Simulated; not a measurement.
**Nudged elastic band of LiSi16C16 (part 2 of 3)**

Continued. System: LiSi16C16 (defect cell, 33 atoms in the cell). Method: DFT PBE, scalar-relativistic, plane waves, PAW, no spin polarisation; cutoff 420 eV, 2×2×2 k-mesh, Gaussian smearing of 0.02 eV. The structure derives from a Materials Project entry. It belongs to a series of runs on one base structure; here: climbing-image band for the jump of Li by 2.54 A.

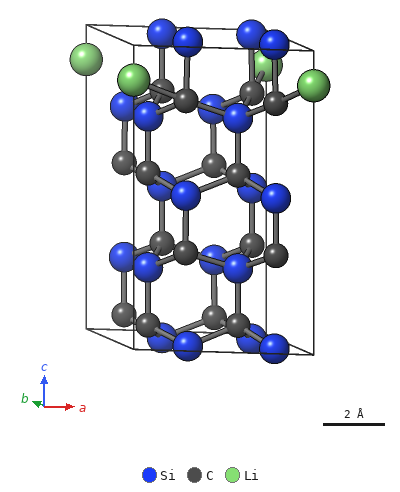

*The starting structure (ball-and-stick view of the cell of the calculation, seen slightly off an axis).*

### Output, continued
```
--- Forces (eV/Å), atoms counted from 1 ---
  atom   1  Si     0.00084587     0.00048480     0.00544460
  atom   2  Si    -0.00186237    -0.00108079     0.00535395
  atom   3  Si     0.00000800    -0.00000356     0.01411935
  atom   4  Si     0.00000616     0.00000839     0.01055540
  atom   5  Si    -0.00084528     0.00047597     0.00544456
  atom   6  Si     0.00185943    -0.00107792     0.00535142
  atom   7  Si    -0.00000720    -0.00097149     0.00547767
  atom   8  Si     0.00000094     0.00216011     0.00534884
  atom   9  Si     0.00003314     0.00398226     0.00608465
  atom  10  Si     0.00000607    -0.00806282     0.00581298
  atom  11  Si     0.00332172    -0.00205561     0.00613178
  atom  12  Si    -0.00697475     0.00403509     0.00581579
  atom  13  Si     0.00000396    -0.00002287    -0.00227857
  atom  14  Si    -0.00000265    -0.00000184     0.00897282
  atom  15  Si    -0.00329076    -0.00207669     0.00608566
  atom  16  Si     0.00697867     0.00403037     0.00580534
  atom  17  C     -0.00307481    -0.00179587    -0.00565072
  atom  18  C      0.00174091     0.00100715    -0.00607879
  atom  19  C     -0.00001290     0.00005615    -0.01890553
  atom  20  C     -0.00000319    -0.00000046    -0.00377895
  atom  21  C      0.00298499    -0.00178496    -0.00562399
  atom  22  C     -0.00173888     0.00100894    -0.00608076
  atom  23  C     -0.00003566     0.00352057    -0.00565444
  atom  24  C      0.00000274    -0.00200950    -0.00607237
  atom  25  C     -0.00000187     0.00116813    -0.00668902
  atom  26  C     -0.00000527     0.00127748    -0.00958885
  atom  27  C      0.00100668    -0.00058647    -0.00668033
  atom  28  C      0.00112791    -0.00065018    -0.00959037
  atom  29  C      0.00000389     0.00001042    -0.00887273
  atom  30  C     -0.00000083    -0.00000490     0.00053636
  atom  31  C     -0.00101020    -0.00058601    -0.00666901
  atom  32  C     -0.00114912    -0.00065626    -0.00957670
  atom  33  Li     0.00008418     0.00020207     0.01550999
  max |Σ_I F_I| component: 6.00e-5 eV/Å
--- Band table (eV; the first three rows and the last of 8) ---
  k-point 0: bands = ["-35.8976", "-5.8813", "-4.7464", "-4.6809", "-2.9319", "-2.5705", "-2.5705", "-2.3727", "-1.9081", "-1.7552", "-1.7510", "-1.7510", "-1.6519", "-1.6519", "-1.1206", "-1.1037", "-1.1037", "0.8945", "1.2443", "1.2444", "1.2773", "1.4203", "1.4203", "1.5885", "1.8347", "1.8347", "1.9841", "3.3024", "3.3024", "3.5210", "3.9993", "4.2419", "4.2419", "5.1225", "5.1821", "6.0432", "6.0432", "6.1868", "6.3331", "6.3331", "6.4028", "6.9023", "6.9023", "7.0471", "7.1085", "7.1085", "7.2229", "7.2716", "7.2716", "7.3474", "7.3698", "7.3865", "7.3865", "8.2422", "8.2422", "8.3124", "8.3124", "8.5418", "8.8547", "8.8547", "8.8862", "8.8862", "9.4905", "9.5683", "9.5683", "12.1047", "12.1048", "12.3976", "12.6580", "12.6580", "12.6586", "12.8553", "12.8553", "13.1032", "13.5519", "13.7575", "13.7575", "14.1613", "14.6142", "14.6142", "14.7258", "14.7687", "14.7687", "14.8572", "15.3147", "15.3762", "15.6160", "15.8306", "15.8306", "16.2488", "16.2488", "16.4426", "16.4710", "16.4710", "16.6413", "16.6413", "16.7160", "16.8556", "16.8556"]
  k-point 1: bands = ["-35.8976", "-5.6314", "-5.5310", "-3.5254", "-3.3470", "-2.6382", "-2.3753", "-2.3753", "-2.3641", "-2.2780", "-2.2780", "-1.3510", "-1.2065", "-1.2065", "-1.1887", "-1.1472", "-1.1472", "1.1236", "1.1237", "1.1489", "1.3127", "1.3127", "1.4078", "2.2971", "2.3750", "2.3750", "2.4250", "2.4423", "2.4774", "2.4774", "2.8979", "5.1655", "5.4275", "5.4275", "5.4846", "5.5460", "5.5460", "6.1656", "6.1656", "6.5266", "6.5266", "6.5813", "6.6967", "7.0176", "7.1973", "7.1973", "7.3301", "7.3802", "7.3802", "7.7306", "7.7307", "7.9730", "7.9730", "7.9730", "8.0346", "8.0361", "8.1826", "8.4053", "8.4053", "8.4750", "8.4750", "9.3068", "9.3069", "9.3939", "9.3939", "12.2272", "12.2272", "12.4019", "12.6182", "12.6953", "12.6953", "12.7639", "12.7639", "12.7930", "12.8376", "12.8376", "13.3090", "14.4308", "14.5672", "15.5930", "15.5930", "15.7906", "16.0345", "16.0345", "16.0908", "16.1831", "16.1832", "16.1881", "16.3062", "16.3062", "16.4347", "16.4520", "16.4520", "16.5415", "16.5983", "16.5983", "16.6259", "16.8323", "16.9850"]
  k-point 2: bands = ["-35.8976", "-5.0319", "-4.7021", "-3.9592", "-3.7151", "-3.6292", "-3.4951", "-2.9114", "-2.9024", "-2.1105", "-1.9617", "-1.9524", "-1.8682", "-1.5436", "-1.3536", "-0.7492", "-0.6347", "1.7045", "1.9221", "2.2835", "2.3263", "2.4288", "2.4937", "2.5104", "2.5351", "3.5563", "3.6584", "4.0619", "4.2458", "4.2753", "4.4615", "4.5308", "4.5405", "4.5678", "4.6248", "4.8057", "4.8425", "4.9394", "5.0030", "5.0532", "5.2428", "6.3438", "6.4485", "6.6027", "6.6399", "6.6623", "6.6935", "6.7340", "6.9053", "6.9575", "6.9666", "6.9821", "7.1097", "7.4830", "7.5022", "7.5226", "7.6316", "7.7808", "7.8795", "7.9049", "7.9369", "8.5425", "8.6653", "8.9207", "9.0057", "12.4724", "12.6087", "13.1677", "13.5914", "13.8342", "13.8661", "13.9774", "14.0598", "14.2307", "14.2986", "14.3369", "14.4101", "15.1969", "15.4204", "15.9474", "16.0736", "16.3347", "16.3837", "16.3982", "16.4155", "16.4484", "16.6233", "16.7431", "16.8445", "16.9187", "16.9191", "17.0375", "17.1295", "17.1587", "17.3094", "17.3968", "17.4494", "17.4841", "17.5783"]
  k-point 7: bands = ["-35.8976", "-4.8863", "-4.5214", "-4.4698", "-4.3457", "-2.9903", "-2.6924", "-2.6476", "-2.5850", "-2.4528", "-2.4218", "-2.3642", "-2.1684", "-1.1896", "-1.0520", "-1.0502", "-1.0080", "1.9931", "1.9982", "2.0398", "2.1459", "2.8142", "2.9195", "3.0009", "3.0812", "3.2927", "3.3287", "3.4418", "3.4701", "4.3274", "4.3613", "4.4240", "4.5007", "4.8222", "4.9699", "5.0236", "5.0728", "5.3879", "5.4758", "5.5608", "5.6337", "5.6661", "5.8628", "5.8851", "5.9472", "6.0323", "6.1052", "6.1408", "6.3657", "7.0979", "7.2802", "7.3002", "7.3623", "7.5774", "7.7335", "7.7700", "7.8931", "8.2635", "8.3319", "8.3915", "8.4660", "8.4806", "8.6113", "8.6354", "8.6559", "12.9574", "13.1012", "13.4039", "13.4450", "13.4663", "13.5926", "13.7428", "13.7563", "14.6557", "14.7019", "14.9042", "14.9360", "15.0057", "15.0138", "15.1368", "15.1377", "15.7784", "15.8460", "15.9616", "15.9867", "16.3726", "16.5435", "16.5948", "16.7093", "16.9483", "16.9877", "17.1374", "17.1397", "17.4248", "17.7159", "17.7730", "17.8013", "17.8703", "17.9654"]
this run last wrote the band of iteration 5 to [file]
--- NEB band (7 images, 5 band iterations, 198 SCF iterations) ---
  forward barrier  = 1.824711 eV
  backward barrier = 1.824711 eV
  lagrangian_above_aufbau_ev (what the smearing adds, to first order; not taken off the barriers): saddle image -0.000000 eV, end points -0.004146 and -0.004142 eV
  climbing image's point = of an order that was not read
  energies are F+E_penalty+E_count in eV, relative to image 0
  image     s (Å)  Δ vs image 0  max|band force component| (eV/Å)
      0    0.0000      0.000000                                 —
      1    0.4405      0.403203                          1.610e-2
      2    0.8812      1.315427                          3.320e-2
  *   3    1.3220      1.824711                          1.714e-2
      4    1.7482      1.301888                          1.639e-2
      5    2.1743      0.355076                          3.530e-3
      6    2.6002      0.000000                                 —
  climbing-image geometry (image 3):
  cell:  # Å, volume = 336.0913 Å³
    - [3.0919365183, -5.3553911434, 0.0]
    - [-6.1838730365, 0.0, 0.0]
    - [0.0, 0.0, -10.1485845741]
  atoms:
    - { symbol: Si, position: [0.16736711215367897, 0.3347307990051695, 0.24915551340274503] }
    - { symbol: Si, position: [0.16790314303793602, 0.33580367221407104, 0.7514638250270886] }
    - { symbol: Si, position: [0.66666997626707, 0.3333360673852524, 0.258317237479281] }
    - { symbol: Si, position: [0.666669195453171, 0.33333550268614615, 0.7469634744106718] }
    - { symbol: Si, position: [0.1673669584769111, 0.8326382536239895, 0.24915549931365477] }
    - { symbol: Si, position: [0.16790317091450463, 0.8321013341518738, 0.7514637989162529] }
    - { symbol: Si, position: [0.6652752249951139, 0.8326385071140572, 0.2491561540390369] }
    - { symbol: Si, position: [0.66420107447322, 0.8321014829509603, 0.751463723273737] }
    - { symbol: Si, position: [0.36457617805807707, 0.18228944015622173, -0.0020840237808076425] }
    - { symbol: Si, position: [0.33158411295435813, 0.16579313518210514, 0.5008087316310376] }
    - { symbol: Si, position: [0.8177154013221656, 0.18228507989866688, -0.0020835567675131215] }
    - { symbol: Si, position: [0.8342124481272328, 0.1657932777346312, 0.5008089025789306] }
    - { symbol: Si, position: [0.33333566252638014, 0.6666688522525863, -0.002328655895200154] }
    - { symbol: Si, position: [0.3333362435768866, 0.6666691667203566, 0.5007008709423394] }
    - { symbol: Si, position: [0.81771533329462, 0.6354329223792238, -0.0020838002460926625] }
    - { symbol: Si, position: [0.8342124076808144, 0.6684212486940755, 0.5008089321922092] }
    - { symbol: C, position: [0.16748532614367462, 0.3349672607444475, 0.059328092486428285] }
    - { symbol: C, position: [0.16669493819127798, 0.33338648446278835, 0.562991526297859] }
    - { symbol: C, position: [0.6666717325846717, 0.333337070058292, 0.07280323148078281] }
    - { symbol: C, position: [0.6666696030263338, 0.33333580334230767, 0.5602980357704265] }
    - { symbol: C, position: [0.16748512241812935, 0.8325197368349676, 0.05932814178700773] }
    - { symbol: C, position: [0.16669495778056226, 0.8333105712568526, 0.562991511948649] }
    - { symbol: C, position: [0.6650388402663621, 0.8325201582761081, 0.05932825458917815] }
    - { symbol: C, position: [0.6666190577831383, 0.8333105989487755, 0.5629915584909768] }
    - { symbol: C, position: [0.3316340795600505, 0.16581803897297592, 0.3125912803037832] }
    - { symbol: C, position: [0.3365328754594113, 0.16826735276311106, 0.8120610184072407] }
    - { symbol: C, position: [0.8341876460960359, 0.1658181206726762, 0.3125915912820012] }
    - { symbol: C, position: [0.8317370437512782, 0.16826718497443682, 0.8120612214512635] }
    - { symbol: C, position: [0.33333656088882685, 0.6666693295297843, 0.3120469446080307] }
    - { symbol: C, position: [0.33333574642802277, 0.6666688025076724, 0.8117437569136803] }
    - { symbol: C, position: [0.8341876346844186, 0.668371500999779, 0.3125917369271472] }
    - { symbol: C, position: [0.8317369750562674, 0.6634715541054634, 0.812061133316557] }
    - { symbol: Li, position: [6.736319396926547e-6, 5.100750173445646e-6, 1.013633075921617] }
```

### The last band as extended XYZ (Å, eV, eV/Å)
```
33
Lattice="3.0919 -5.3554 0.0000 -6.1839 0.0000 0.0000 0.0000 0.0000 -10.1486" Properties=species:S:1:pos:R:3:forces:R:3 image=0 energy=-14395.07925
Si   -1.5453   -0.8922   -2.5371    0.0288   0.0166  -0.0337
Si   -1.5834   -0.9144   -7.5727   -0.0019   0.0010   0.0396
Si    0.0000   -3.5703   -2.5972    0.0000   0.0003  -0.0484
Si    0.0000   -3.5702   -7.6157   -0.0002  -0.0011   0.0408
Si   -4.6386   -0.8922   -2.5371   -0.0289   0.0166  -0.0335
Si   -4.6004   -0.9144   -7.5727    0.0021   0.0009   0.0396
Si   -3.0919   -3.5710   -2.5371   -0.0001  -0.0332  -0.0344
Si   -3.0919   -3.5269   -7.5727    0.0001  -0.0007   0.0397
Si    0.0000   -1.8522   -0.0560    0.0001   0.0326  -0.0126
Si    0.0000   -1.7840   -5.0806   -0.0001   0.0470   0.0151
Si    1.4881   -4.4293   -0.0561    0.0294  -0.0159  -0.0116
Si    1.5470   -4.4634   -5.0806    0.0410  -0.0232   0.0140
Si   -3.0919   -1.7851    0.0123   -0.0001  -0.0019  -0.0150
Si   -3.0919   -1.7851   -5.0541    0.0001  -0.0010  -0.0274
Si   -1.4881   -4.4293   -0.0561   -0.0294  -0.0160  -0.0117
Si   -1.5470   -4.4634   -5.0806   -0.0409  -0.0230   0.0140
C    -1.5410   -0.8897   -0.6154    0.0083   0.0053   0.0031
C    -1.5504   -0.8952   -5.6892   -0.0023  -0.0011  -0.0119
C     0.0000   -3.5703   -0.6991    0.0001  -0.0013   0.0306
C     0.0000   -3.5703   -5.7097   -0.0001  -0.0007  -0.0116
C    -4.6429   -0.8897   -0.6154   -0.0082   0.0053   0.0030
C    -4.6335   -0.8952   -5.6892    0.0023  -0.0010  -0.0119
C    -3.0919   -3.5758   -0.6155    0.0000  -0.0103   0.0027
C    -3.0919   -3.5652   -5.6892    0.0001   0.0027  -0.0112
C     0.0000   -1.7807   -3.1719    0.0001   0.0018   0.0187
C     0.0000   -1.7923   -8.2484   -0.0002   0.0150  -0.0067
C     1.5498   -4.4650   -3.1719    0.0015  -0.0012   0.0189
C     1.5398   -4.4593   -8.2483    0.0150  -0.0080  -0.0086
C    -3.0919   -1.7852   -3.1477    0.0000   0.0006   0.0192
C    -3.0919   -1.7851   -8.2334   -0.0001   0.0003  -0.0055
C    -1.5498   -4.4650   -3.1719   -0.0016  -0.0013   0.0187
C    -1.5398   -4.4593   -8.2483   -0.0147  -0.0076  -0.0082
Li    0.0000   -0.0003   -8.9865   -0.0001   0.0025  -0.0137
33
Lattice="3.0919 -5.3554 0.0000 -6.1839 0.0000 0.0000 0.0000 0.0000 -10.1486" Properties=species:S:1:pos:R:3:forces:R:3 image=1 energy=-14394.67605
Si   -1.5471   -0.8933   -2.5168    0.0152   0.0088  -0.0458
Si   -1.5688   -0.9058   -7.6029   -0.0379  -0.0218   0.0112
Si    0.0000   -3.5703   -2.6165    0.0000   0.0000  -0.0160
Si    0.0000   -3.5703   -7.6073    0.0000  -0.0001  -0.1051
Si   -4.6367   -0.8933   -2.5168   -0.0152   0.0088  -0.0458
Si   -4.6151   -0.9058   -7.6029    0.0379  -0.0218   0.0112
Si   -3.0919   -3.5689   -2.5168    0.0000  -0.0175  -0.0459
Si   -3.0919   -3.5439   -7.6029    0.0000   0.0437   0.0112
Si    0.0000   -1.9046   -0.0518    0.0001   0.1530  -0.1787
Si    0.0000   -1.7788   -5.0742    0.0000  -0.0135  -0.0404
Si    1.4427   -4.4031   -0.0519    0.1323  -0.0767  -0.1785
Si    1.5514   -4.4660   -5.0742   -0.0117   0.0067  -0.0404
Si   -3.0919   -1.7852    0.0297   -0.0001   0.0002  -0.0513
Si   -3.0919   -1.7851   -5.0596    0.0000   0.0000  -0.0103
Si   -1.4427   -4.4031   -0.0518   -0.1322  -0.0768  -0.1787
Si   -1.5514   -4.4660   -5.0742    0.0117   0.0067  -0.0404
C    -1.5363   -0.8870   -0.5961    0.0216   0.0124  -0.0436
C    -1.5473   -0.8934   -5.6987   -0.0033  -0.0019  -0.0257
C     0.0000   -3.5703   -0.7329    0.0000   0.0002  -0.0223
C     0.0000   -3.5703   -5.6972    0.0000   0.0000  -0.0789
C    -4.6476   -0.8870   -0.5960   -0.0216   0.0124  -0.0436
C    -4.6366   -0.8934   -5.6987    0.0033  -0.0019  -0.0257
C    -3.0919   -3.5815   -0.5961    0.0000  -0.0248  -0.0438
C    -3.0919   -3.5687   -5.6987    0.0000   0.0038  -0.0257
C     0.0000   -1.7768   -3.1659    0.0000  -0.0039  -0.0449
C     0.0000   -1.7903   -8.2602    0.0000   0.0188  -0.0883
C     1.5532   -4.4670   -3.1659   -0.0034   0.0019  -0.0449
C     1.5416   -4.4603   -8.2602    0.0164  -0.0094  -0.0884
C    -3.0919   -1.7851   -3.1440    0.0000   0.0000  -0.0102
C    -3.0919   -1.7852   -8.2270    0.0000   0.0000  -0.0379
C    -1.5532   -4.4670   -3.1659    0.0034   0.0019  -0.0449
C    -1.5415   -4.4603   -8.2602   -0.0164  -0.0094  -0.0884
Li    0.0000   -0.0001   -9.4129    0.0001   0.0002   1.7011
```

Time and hardware: a run of the PBE path search behind this (33 atoms in its input) needed 1.9 min on 4 threads of AMD EPYC 7B13 (Zen 3), with a peak memory of 2.1 GiB. Command: `dft run input.yaml --threads 4 --pin off --max-ram 8192MiB --backend cpu --events-out ev --progress --plain --runs-dir out`. The host was shared, and the program was a development build.
